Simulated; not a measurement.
## Geometry relaxation, with input and output: BP

System: BP (4 atoms in the cell).
Method: DFT PBEsol, scalar-relativistic, plane waves, PAW, no spin polarisation.

The structure derives from a Materials Project entry. Figures and captions count atoms from 1; the log counts them from 0 in places.

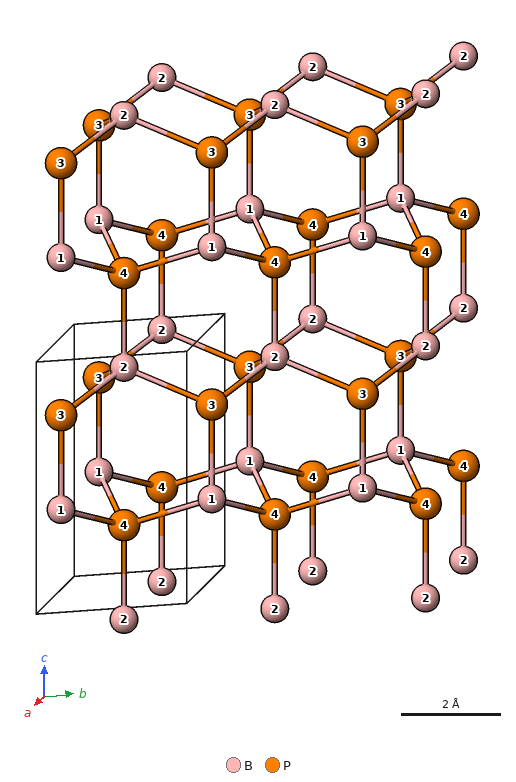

The starting structure (ball-and-stick view of the cell of the calculation, repeated 2 × 3 × 2, seen slightly off an axis; atoms are numbered from 1 in the order of the input).

Results in brief:

- outcome: converged
- space group (tolerance 0.01 Å): P6₃mc (186)
- electrons treated: 16
- free energy: −1787.1410 eV
- Fermi energy: 9.703 eV
- gap on the k-point mesh: 0.83 eV
- pressure: 0.00 GPa
- final volume: 46.17 Å³
- largest force (length of the vector) at the end: under 0.001 eV/Å
- final cell: a = 3.179 Å, b = 3.179 Å, c = 5.274 Å, α = 90.00°, β = 90.00°, γ = 120.00°
- hardware: 1 thread of AMD EPYC (Zen 3), 192 GiB of memory available, shared host
- wall time: 9.1 s
- peak memory: 0.4 GiB

The input:
```yaml
crystal:
  lattice:
    - [3.179299998, 0.0, 0.0]
    - [-1.589649999, 2.7533545645, 0.0]
    - [0.0, 0.0, 5.274437409]
  atoms:
    - { symbol: B, position: [0.6666666667, 0.3333333333, 0.5004522514] }
    - { symbol: B, position: [0.3333333333, 0.6666666667, 0.0004522514] }
    - { symbol: P, position: [0.6666666667, 0.3333333333, 0.8745477486] }
    - { symbol: P, position: [0.3333333333, 0.6666666667, 0.3745477486] }
basis:
  ecutwfc: 420
kpoints:
  mp_grid: { grid: [12, 12, 6] }
hamiltonian:
  xc: pbesol
scf:
  occupations: { method: fixed }
output:
  forces: true
  stress: true
  eigenvalues: true
relax:
  adjacent_minimum: "off"
  f_tol: 0.001
  max_steps: 60
  cell: { stress_tol: 0.01 }
```

Launch command:
```bash
dft run input.yaml --threads 1 --pin off --max-ram 2560MiB --backend cpu --events-out ev --progress --plain --runs-dir out
```

Output:
```
Engine: dft, x86_64-unknown-linux-gnu
Pseudopotentials: kind: paw
Pseudopotential: B, paw, valence charge 3, recommended cutoff 420 eV (normal), B.paw
Pseudopotential: P, paw, valence charge 5, recommended cutoff 420 eV (normal), P.paw
Functional definition: PBEsol
  exchange = pbesol_x
  correlation = pbesol_c
Crystal: 4 atoms, lattice volume = 46.171 Å³
Basis set: ecut = 420 eV, 893 PW (Γ), exchange–correlation on 48×48×72 points (8 copies of the dense FFT grid, shifted against one another)
Bands: 12, of which v1, the nominal top of the filled ones, is band 8 counted from 1 (7 counted from 0)
Symmetry: 12 space group operations
Space group: P63mc (ITA 186), of the structure as read, at distance tolerance 3.6e-5 Å
k-points: 76 of 864 (time reversal used)
Non-local potential: B, projectors of the file, l = 0: 2, l = 1: 2, l = 2: 1
Non-local potential: P, projectors of the file, l = 0: 2, l = 1: 2, l = 2: 2
PAW form: soft (Blöchl's): semilocal exchange-correlation on the pseudo side does not see the compensation charge
PAW frozen core: B, regenerated for the run's functional, and the local potential with it (the file was generated under x = pbe(κ = 0.804, μ = 0.2195149727645171), c = pbe(β = 0.06672455060314922))
PAW frozen core: P, regenerated for the run's functional, and the local potential with it (the file was generated under x = pbe(κ = 0.804, μ = 0.2195149727645171), c = pbe(β = 0.06672455060314922))
PAW one-centre angular grid: B, 110 points (default); XC on 64 Gauss nodes
PAW one-centre angular grid: P, 110 points (default); XC on 64 Gauss nodes
Initial density: superposition of atomic densities (neutral atoms: chi_scale 0, normalization atom), corrected by the library's trained network
Initial wavefunctions: pseudopotential atomic-orbital guess
Functional: x = pbesol(κ = 0.804, μ = 0.12345679012345678), c = pbesol(β = 0.046)
SCF iter   1: F=—  HF=-1787.143681 eV  |F-HF|=—  |Δ(HF+E_count)|=         —  Δρ=4.37e-3  dr2=1.01e-2  ethr=1.77e-3  ⟨swp⟩=4.9  Hψ=5340  notcnv=0  defer=148
preconditioner: auto → none  [insulator: Δε(μ)=0.780 eV  Ē_g=10.713 eV  n_scr=8 (ndim 8)  ℏωp=21.9 eV  f_vac=0.000  ε∞_Penn≈5.2]
SCF iter   2: F=—  HF=-1787.141247 eV  |F-HF|=—  |Δ(HF+E_count)|=   2.43e-3  Δρ=1.50e-3  dr2=1.00e-3  ethr=6.34e-5  ⟨swp⟩=3.0  Hψ=2239  notcnv=0  defer=148
SCF iter   3: F=—  HF=-1787.141027 eV  |F-HF|=—  |Δ(HF+E_count)|=   2.20e-4  Δρ=4.73e-4  dr2=9.13e-5  ethr=6.28e-6  ⟨swp⟩=2.6  Hψ=1636  notcnv=0  defer=148
SCF iter   4: F=—  HF=-1787.141023 eV  |F-HF|=—  |Δ(HF+E_count)|=   3.48e-6  Δρ=1.22e-4  dr2=2.90e-6  ethr=5.71e-7  ⟨swp⟩=2.8  Hψ=1543  notcnv=0  defer=145
SCF iter   5: F=—  HF=-1787.141025 eV  |F-HF|=—  |Δ(HF+E_count)|=   1.88e-6  Δρ=2.16e-5  dr2=2.55e-7  ethr=1.81e-8  ⟨swp⟩=2.6  Hψ=1546  notcnv=0  defer=145
SCF iter   6: F=-1787.141025 eV  HF=-1787.141025 eV  |F-HF|=8.71e-9  |Δ(HF+E_count)|=   7.47e-8  Δρ=5.47e-6  dr2=1.38e-8  ethr=6.25e-10  ⟨swp⟩=8.7  Hψ=5643  notcnv=0
SCF 1 converged in 6 iterations: F = -1787.141025 eV  dr2 = 1.38e-8
  greatest PAW one-centre occupation: 0.772 electrons in one spin orbital (limit 2), on the P atom at site 3 (counted from 0), in its partial waves of l = 0
relax step   1: F+E_penalty+E_count = -1787.14102522 eV  Δ(F+E_penalty+E_count) = +0.000e0 eV  max|allowed force component| = 4.821e-6 eV/Å  Δτ_max = 0.0000 Å  P = +0.000 GPa  Ω = 46.171 Å³  (6 SCF iters, dr2 threshold 1.00e-7 eV, accepted)
Initial density: handed on by an earlier stage of this run
Initial wavefunctions: pseudopotential atomic-orbital guess (no wavefunctions were taken with the density)
iter 1 solved again at ethr=3.61e-7 eV; its pass at ethr=3.10e-3 eV (dr2=5.78e-5 eV) is discarded
SCF iter   1: F=—  HF=-1787.141020 eV  |F-HF|=—  |Δ(HF+E_count)|=         —  Δρ=5.37e-6  dr2=1.28e-8  ethr=3.61e-7  ⟨swp⟩=3.1  Hψ=7871  notcnv=0  defer=148
eigensolver tolerance schedule: the retry pair's looser diagonalisation over-reported the residual by 4529.43 of it (diagonalisation noise at 1.12 of the residual, at the tolerance the schedule requests for it); recorded, not acted on — ethr = c·dr2/N_el stays at c = 1.0e-1
preconditioner: auto → none  [insulator: Δε(μ)=0.825 eV  Ē_g=10.724 eV  n_scr=8 (ndim 8)  ℏωp=21.9 eV  f_vac=0.000  ε∞_Penn≈5.2]
SCF iter   2: F=—  HF=-1787.141025 eV  |F-HF|=—  |Δ(HF+E_count)|=   5.01e-6  Δρ=1.59e-6  dr2=5.46e-10  ethr=7.97e-11  ⟨swp⟩=2.7  Hψ=1695  notcnv=0  defer=145
SCF iter   3: F=—  HF=-1787.141025 eV  |F-HF|=—  |Δ(HF+E_count)|=  4.91e-11  Δρ=7.95e-7  dr2=1.24e-10  ethr=3.41e-12  ⟨swp⟩=2.1  Hψ=1383  notcnv=0  defer=145
SCF iter   4: F=—  HF=-1787.141025 eV  |F-HF|=—  |Δ(HF+E_count)|=  3.05e-11  Δρ=2.30e-7  dr2=9.65e-12  ethr=1.00e-12  ⟨swp⟩=1.0  Hψ=912  notcnv=0  defer=145
SCF iter   5: F=-1787.141025 eV  HF=-1787.141025 eV  |F-HF|=0.00e0  |Δ(HF+E_count)|=  3.18e-12  Δρ=4.20e-8  dr2=3.12e-13  ethr=1.00e-12  ⟨swp⟩=10.0  Hψ=6006  notcnv=0
SCF 2 converged in 5 iterations: F = -1787.141025 eV  dr2 = 3.12e-13
relax step   2: F+E_penalty+E_count = -1787.14102523 eV  Δ(F+E_penalty+E_count) = -5.123e-9 eV  max|allowed force component| = 6.507e-6 eV/Å  Δτ_max = 0.0000 Å  P = +0.001 GPa  Ω = 46.171 Å³  stress off target by 7.99e-4 GPa  SCF on the basis re-selected at this cell (its energy is not comparable with the rows above)  (5 SCF iters)
```

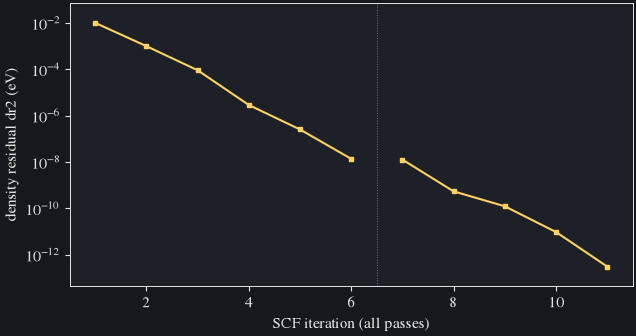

Convergence of the self-consistent field: density residual dr2 against the SCF iteration. The dotted lines part the SCF passes of the relaxation: geometry steps, rejected trials and re-solves on a re-selected basis. The passes take 6 and 5 iterations.

```
basis re-selected at this cell: Δ(F+E_penalty+E_count) = -5.123e-9 eV, ΔP = +0.001 GPa vs the last step (what re-selecting the basis moved, of the pressure what is left beyond the Pulay correction that the steps carried, after the strain that the cell walked since its last selection, with what the two solves' SCF thresholds leave and, on support functions, any second-order correction that the steps lacked; it is no measure of the basis error at this ecutwfc). This SCF's stress stands 7.99e-4 GPa from its target on what of the cell is left free (relax.cell.stress_tol is 1.00e-2 GPa) and its largest allowed force component is 6.51e-6 eV/Å (relax.f_tol is 1.00e-3 eV/Å): within both
SCF converged after 5 iterations
Free energy (F): -1787.141025 eV
Harris-Foulkes:  -1787.141025 eV  (|F-HF|=0.00e0)
Internal energy: -1787.141025 eV  (E = F + TS)
E sigma→0 (E₀):  -1787.141025 eV
Fermi energy:    9.703322 eV
--- Per-component energies (eV) ---
  E_band       = 45.239070
  E_kinetic    = 243.962916
  E_local      = -134.950831  (includes V_loc(G=0)·N_el)
  E_nonlocal   = 90.558322
  E_hartree    = 33.824427
  E_xc         = -188.783699
  E_vxc        = -201.236282  (∫ρ·V_xc dr)
  E_paw        = -1259.295782  (= ΣΔE_a)
  E_vpaw       = -20.743907  (= ΣTr[D̂ρ^β])
  E_aug_tail   = 0.000000  (compensation charges beyond the density's cutoff)
  E_ewald      = -572.577993
  E_core_change = 0.121614  (= ΣΔE_core)
  E_smearing   = -0.000000  (= −TS)
  E_closure    = -0.000000  (closes the sum)
  Σ components = -1787.141025   (vs F -1787.141025, Δ=0.00e0)
--- Forces (eV/Å), atoms counted from 1 ---
  atom   1  B      0.00000000     0.00000000     0.00000653
  atom   2  B      0.00000000    -0.00000000     0.00000653
  atom   3  P      0.00000000     0.00000000    -0.00000648
  atom   4  P     -0.00000000    -0.00000000    -0.00000648
  max |Σ_I F_I| component: 1.06e-7 eV/Å
--- Stress (GPa, compression-positive) ---
        0.000799       0.000000      -0.000000
        0.000000       0.000799       0.000000
        0.000000       0.000000       0.000349
  P = ⅓ Tr σ = 0.0006 GPa (0.006 kbar)
--- Band table (eV; the first three rows and the last of 76) ---
  k-point 0: bands = ["-6.2203", "-2.9253", "0.1956", "7.5547", "7.5547", "9.2469", "9.7033", "9.7033", "12.3951", "12.3951", "12.8646", "12.8954"]
  k-point 1: bands = ["-6.0962", "-3.4320", "0.9301", "7.6537", "7.6537", "8.2845", "9.4660", "9.4660", "12.6163", "12.6163", "12.9590", "13.2466"]
  k-point 2: bands = ["-5.7268", "-4.3212", "2.4934", "6.4000", "7.9422", "7.9422", "8.9450", "8.9450", "13.1359", "13.1395", "13.1395", "13.4989"]
  k-point 75: bands = ["-1.4930", "-1.4930", "0.9054", "0.9054", "3.0832", "3.0832", "6.8077", "6.8077", "12.7830", "12.7830", "14.4389", "14.4389"]
--- Relaxed structure (1 steps of the walk, 1 accepted, 1 SCFs on fresh bases) ---
  F+E_penalty+E_count = -1787.14102523 eV   max|allowed force component| = 6.507e-6 eV/Å   (the final SCF, on the basis selected at the relaxed cell)
  cell:  # Å, volume = 46.1711 Å³
    - [3.1792999979885597, 0.0, 0.0]
    - [-1.5896499989942798, 2.7533545645099076, 0.0]
    - [0.0, 0.0, 5.274437409]
  atoms:
    - { symbol: B, position: [0.6666666666666666, 0.3333333333333333, 0.5004522513999999] }
    - { symbol: B, position: [0.3333333333333333, 0.6666666666666666, 0.0004522514] }
    - { symbol: P, position: [0.6666666666666666, 0.3333333333333333, 0.8745477485999998] }
    - { symbol: P, position: [0.3333333333333333, 0.6666666666666666, 0.37454774859999995] }
```

Trajectory as extended XYZ (Å, eV, eV/Å), 2 frames, from step=1 to step=2:
```
4
Lattice="3.1793 0.0000 0.0000 -1.5897 2.7534 0.0000 0.0000 0.0000 5.2744" Properties=species:S:1:pos:R:3:forces:R:3 step=1 energy=-1787.14102 pressure_GPa=0.00
B     1.5897    0.9178    2.6396    0.0000   0.0000   0.0000
B     0.0000    1.8356    0.0024    0.0000   0.0000   0.0000
P     1.5897    0.9178    4.6127    0.0000   0.0000   0.0000
P     0.0000    1.8356    1.9755    0.0000   0.0000   0.0000
4
Lattice="3.1793 0.0000 0.0000 -1.5897 2.7534 0.0000 0.0000 0.0000 5.2744" Properties=species:S:1:pos:R:3:forces:R:3 step=2 energy=-1787.14102 pressure_GPa=0.00
B     1.5897    0.9178    2.6396    0.0000   0.0000   0.0000
B     0.0000    1.8356    0.0024    0.0000   0.0000   0.0000
P     1.5897    0.9178    4.6127    0.0000   0.0000   0.0000
P     0.0000    1.8356    1.9755    0.0000   0.0000   0.0000
```

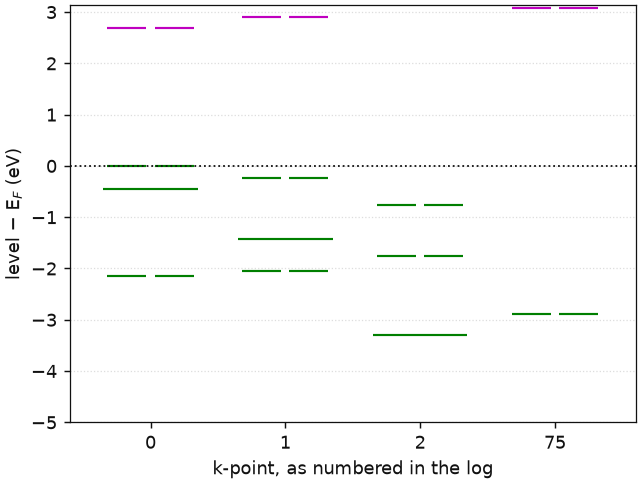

Kohn–Sham levels near the Fermi level (dotted) at the few k-points that the log prints; levels within 0.02 eV of each other stand side by side. Among these points the highest filled and lowest empty levels are 2.69 eV apart; the gap on the full mesh, 0.83 eV, has an edge at a point that isn't printed.
